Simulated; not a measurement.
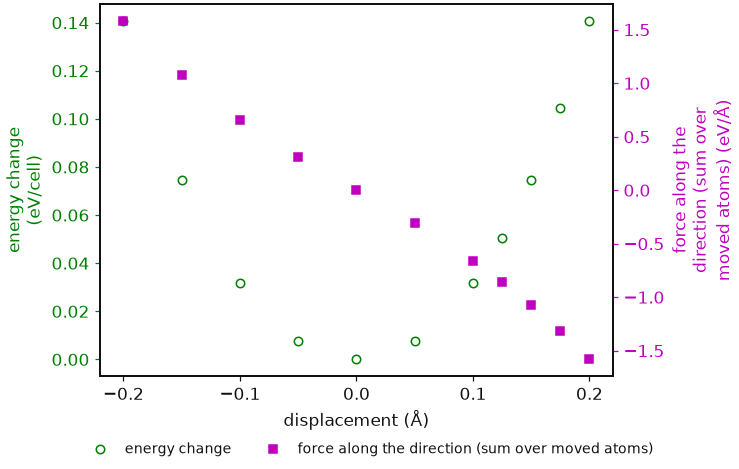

The plot gives the computed energy change and force along the direction (sum over moved atoms) against displacement for Si, space group P6/mmm (No. 191).

The given structure:
```yaml
crystal:
  lattice:
    - [0.00000, 0.00000, -4.98760]
    - [2.62900, -4.55356, 0.00000]
    - [-5.25800, 0.00000, 0.00000]
  atoms:
    - { symbol: Si, position: [0.50000, 0.50000, 0.50000] }
    - { symbol: Si, position: [0.00000, 0.50000, 0.50000] }
    - { symbol: Si, position: [0.50000, 0.00000, 0.50000] }
    - { symbol: Si, position: [0.00000, 0.00000, 0.50000] }
    - { symbol: Si, position: [0.50000, 0.50000, 0.00000] }
    - { symbol: Si, position: [0.00000, 0.50000, 0.00000] }
    - { symbol: Si, position: [0.50000, 0.00000, 0.00000] }
    - { symbol: Si, position: [0.00000, 0.00000, 0.00000] }
```

Method: one atom of a crystal moved along a line, all else fixed, by plane-wave density functional theory with PAW datasets, free energies less that of the undisturbed cell; scalar-relativistic. Level: r2SCAN, no spin polarisation.

- wave cutoff: 500 eV
- k mesh: 12×12×12
- occupations: Gaussian
- smearing width: 0.15 eV
- k shift: (0, 0, 0) (mesh steps)
- start: relaxed
- moved atom: 1
- direction: (0, 0, 1) (Cartesian unit vector)

The points at displacement −0.15, −0.05, 0.1 and 0.2 follow from computed ones by symmetry.

Q: Is the starting structure at a minimum along this coordinate?

A: Yes: the energy rises on both sides of the starting structure, which is therefore a minimum along this path.

Q: Read off the course of the force along the direction (sum over moved atoms).

A: It falls from 1.58 eV/Å at displacement −0.200 Å to −1.58 eV/Å at 0.200 Å, and changes sign near 0.000 Å.

The computed values:

| displacement (Å) | energy change (eV/cell) | force along the direction (sum over moved atoms) (eV/Å) |
| --- | --- | --- |
| −0.200 | 0.1407 | 1.58 |
| −0.150 | 0.0746 | 1.08 |
| −0.100 | 0.0316 | 0.66 |
| −0.050 | 0.0076 | 0.31 |
| 0.000 | 0.0000 | 0.00 |
| 0.050 | 0.0076 | −0.31 |
| 0.100 | 0.0316 | −0.66 |
| 0.125 | 0.0505 | −0.86 |
| 0.150 | 0.0746 | −1.08 |
| 0.175 | 0.1045 | −1.32 |
| 0.200 | 0.1407 | −1.58 |

Time and hardware: 7 of the runs behind this (r2SCAN single point; inputs of 8 atoms) took 31 to 73 s of wall time each (median 42 s), on one thread of Intel Xeon Platinum 8488C (Sapphire Rapids). Launch command: `dft run input.yaml --threads 1 --pin off --max-ram 2560MiB --backend cpu --events-out ev --progress --plain --runs-dir out`. The hosts were shared, so the times are rough. The program was a development build.
